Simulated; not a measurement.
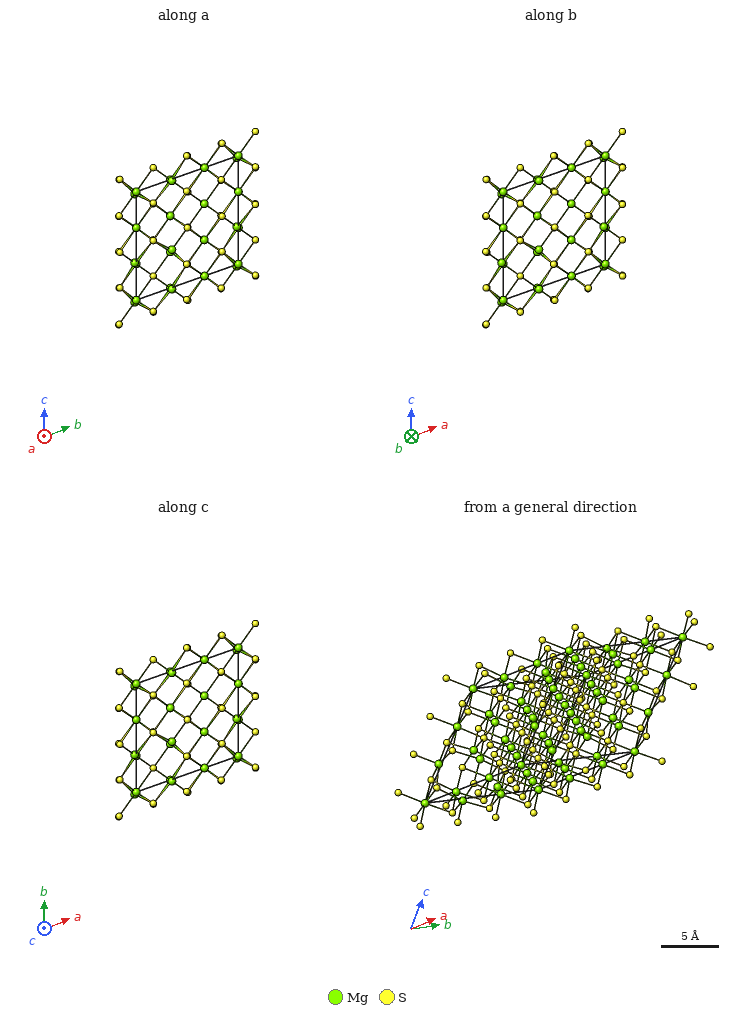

Structure drawing (ball-and-stick), viewed along the a axis, along the b axis, along the c axis and from a general direction. One simulation cell is framed, with atoms on its boundary repeated. A few atoms beyond the faces are included.

The cell measures a = 11.038 Å, b = 11.038 Å, c = 11.038 Å, α = 60.00°, β = 60.00°, γ = 60.00°.

Sticks mark Mg–S up to 3.20 Å (cut-off distances).

The composition is Mg₂₇S₂₆.

### Give the crystal system and centring.

Face-centred cubic.

### Describe the coordination of S.

Each S has six Mg in a distorted octahedral arrangement at about 2.4 to 2.7 Å.

### In how many dimensions do the bonds extend?

The bonds build a three-dimensional framework.

The model was built from a structure as deposited in the Crystallography Open Database, repeated into a supercell with a point defect put in. The atoms were relaxed in a fixed cell with DFT, PBE, plane-wave PAW, scalar-relativistic.

Timing: the run behind this (53 atoms in its input) needed 3.7 min (wall time) on one thread of Arm Neoverse V1, with a peak memory of 1.9 GiB. The host was shared, and the program was a development build.
